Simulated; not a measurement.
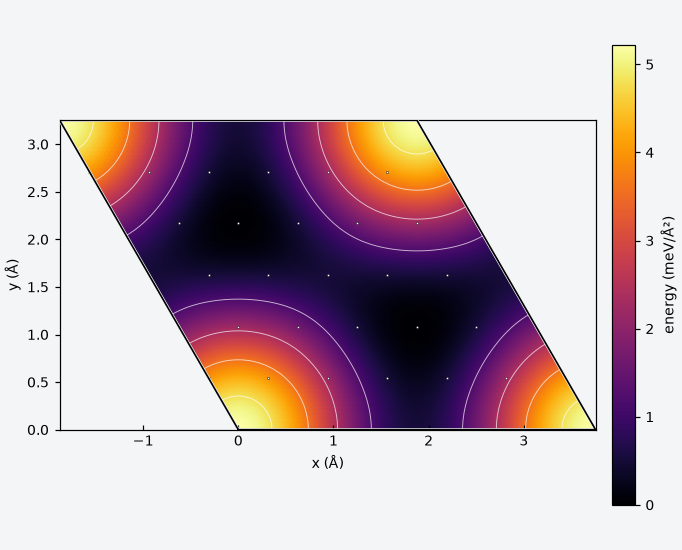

A bilayer of two ZrSe₂ sheets (1T type), the upper one turned by 180 degrees about the normal (6 atoms in the cell). The upper layer of a bilayer is slid over the lower one; relaxed at each slide: nothing; the origin of the map has Se4 above Se3; the distance between the facing planes is held at 3.31 Å. Places are given modulo a cell vector. The map is drawn in real space over the plane of the slide. Grid: 6 × 6 points; 7 points were computed and 29 follow by symmetry. All energies are given in meV/Å² relative to the lowest grid point. At a held distance the lowest stacking need not be the one that binds best once the distance relaxes. These are results of an electronic-structure code, DFT PBE+D3(BJ), scalar-relativistic, plane waves, PAW, not measurements. Settings: cutoff 420 eV, k-mesh 9×9×1, gaussian smearing 0.05 eV, no spin polarisation.

The picture shows a smooth colour map with a few white contour lines, dots at the grid points, the outline of one cell of the plane. Between grid points the surface is interpolated.

The lowest grid point is at (2/6, 4/6) of the cell vectors; the map holds 2 wells of about this depth. The highest grid point, (0/6, 0/6) of the cell vectors, lies 5.22 meV/Å² above the lowest. On the interpolated surface the easiest way out of the lowest well to a well of about the same depth near (4/6, 2/6) of the cell vectors passes a barrier of about 0.51 meV/Å². Facing atoms of the upper layer at the lowest point: Se above Se of a deeper plane, the Zr behind them above Se; at the highest: Se above Se, the Zr behind them above Zr.

The scan is repeated with another setting: the distance between the facing planes is held at 3.41 Å; all else is set up alike.

How does the landscape change?

The lowest place stays at (2/6, 4/6) of the cell vectors. The span from the lowest to the highest grid point shrinks from 5.22 to 3.78 meV/Å². The easiest pass out of the lowest well goes from about 0.51 to about 0.38 meV/Å² on the interpolated surfaces. Further apart, the short-range repulsion between facing atoms, which depends on the stacking, fades. In the new map: facing atoms of the upper layer at the lowest point: Se above Se of a deeper plane, the Zr behind them above Se; at the highest: Se above Se, the Zr behind them above Zr.

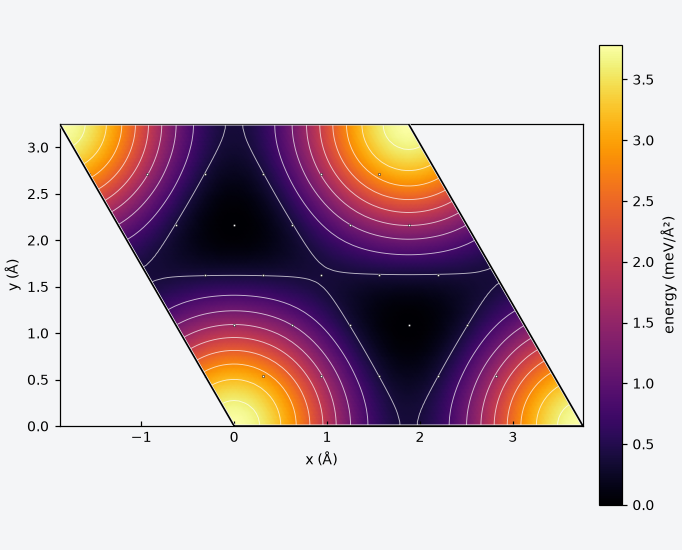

The map after the change, on a colour scale of its own. In the figure: a smooth colour map with a few white contour lines, dots at the grid points, the outline of one cell of the plane. Between grid points the surface is interpolated.

PAW datasets: the set soft_1.

Of two timed runs behind this (inputs of 6 atoms), the shorter took 4.2 min of wall time and the longer 6.4 min, on one thread of AMD EPYC 7R43 (Zen 3) or Arm Neoverse V2. Launch command: `dft run input.yaml --threads 1 --pin off --max-ram 3072MiB --backend cpu --events-out ev --progress --plain --runs-dir out`. The hosts were shared, and the program was a development build.
